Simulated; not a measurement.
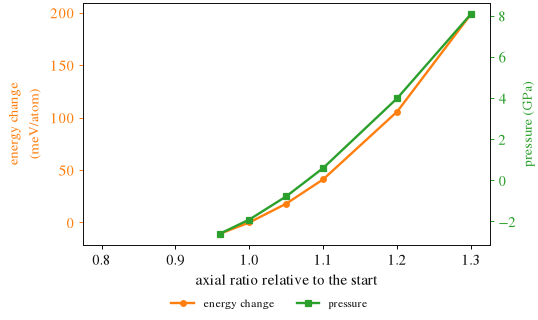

The picture above shows the energy change and pressure against relative axial ratio for TlF, space group Fmmm (No. 69).

The given structure:
```yaml
crystal:
  lattice:
    - [0.00000, 2.74750, 3.04000]
    - [2.59000, 0.00000, 3.04000]
    - [2.59000, 2.74750, 0.00000]
  atoms:
    - { symbol: Tl, position: [0.00000, 0.00000, 0.00000] }
    - { symbol: F, position: [0.50000, 0.50000, 0.50000] }
```

Computed with an electronic-structure code: deformation of a crystal at fixed volume, lengths along the axis scaled against those across it, fractional coordinates fixed, by plane-wave density functional theory with PAW datasets, free energies less that of the undisturbed cell, pressure positive in compression; scalar-relativistic. Level: LDA, no spin polarisation.

- wave cutoff: 420 eV
- k mesh: 10×10×10
- occupations: Gaussian
- smearing width: 0.05 eV
- k shift: (0, 0, 0) (mesh steps)
- start: as given
- path: axial
- axis direction: (0, 0, 1) (Cartesian unit vector)

The points at relative axial ratio 0.80, 0.85 and 0.92 are left out of the plot. What values does the calculation give there?

```
axial ratio relative to the start  energy change (meV/atom)  pressure (GPa)
                             0.80                       -10            -2.6
                             0.85                       -21            -3.2
                             0.92                       -18            -3.1
```

Caveats: reference crystal is not relaxed; the atomic fractions, and in a volume scan the shape, are frozen while scaling, which makes layered, chain and framework solids too stiff.

Run times: 9 of the runs behind this (LDA single point; inputs of 2 atoms) took 4.9 to 7 s of wall time each (median 5.1 s), on one thread of Arm Neoverse V1. Launch command: `dft run input.yaml --threads 1 --pin off --max-ram 2560MiB --backend cpu --events-out ev --progress --plain --runs-dir out`. The hosts were shared, so the times are rough. The program was a development build.
